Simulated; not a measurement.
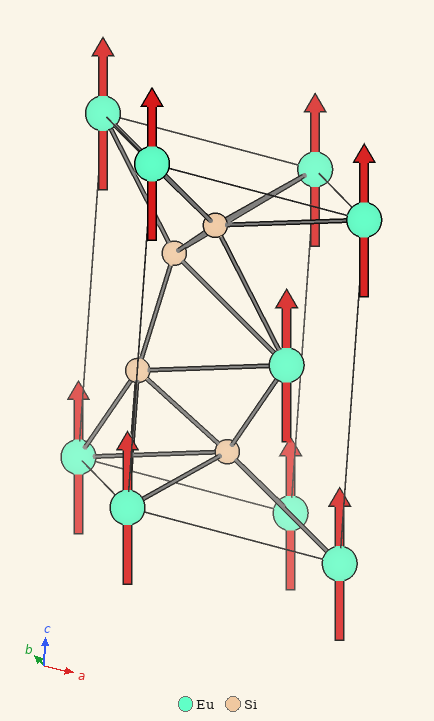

Ball-and-stick drawing of the structure, looking slightly off an axis. Thin lines show the cell (the run's own, in a reduced setting), with boundary atoms drawn in all their periodic places. Arrows are the site magnetic moments above 0.25 μB (those induced on non-metal atoms are left out); longer means larger, and red and blue are up and down (without spin-orbit coupling the axis itself is arbitrary).

This is one of several states within 2 meV/atom of each other for EuSi$_{2}$. Setup: DFT, PAW plane waves, PBE; a kinetic-energy cutoff of 420 eV, k-points about 0.34 Å⁻¹ apart, Fermi-Dirac smearing of 0.013 eV, collinear spins.

Q: Classify the order and state the moments.

A: Ferromagnetic (within this cell). Site moments: 2 Eu +6.7 μB. The net spin moment of the whole cell is 13.8 μB, including what lies between the atoms and on sites without an arrow.

About the cell: it is a structure as deposited in the Crystallography Open Database, scaled to 100.7 % of the listed volume, and it is unrelaxed. A calculation with the program used it as input.

Run time: the run behind this (6 atoms in its input) took 3.7 min of wall time on one thread (processor not recorded). The program was a development build.
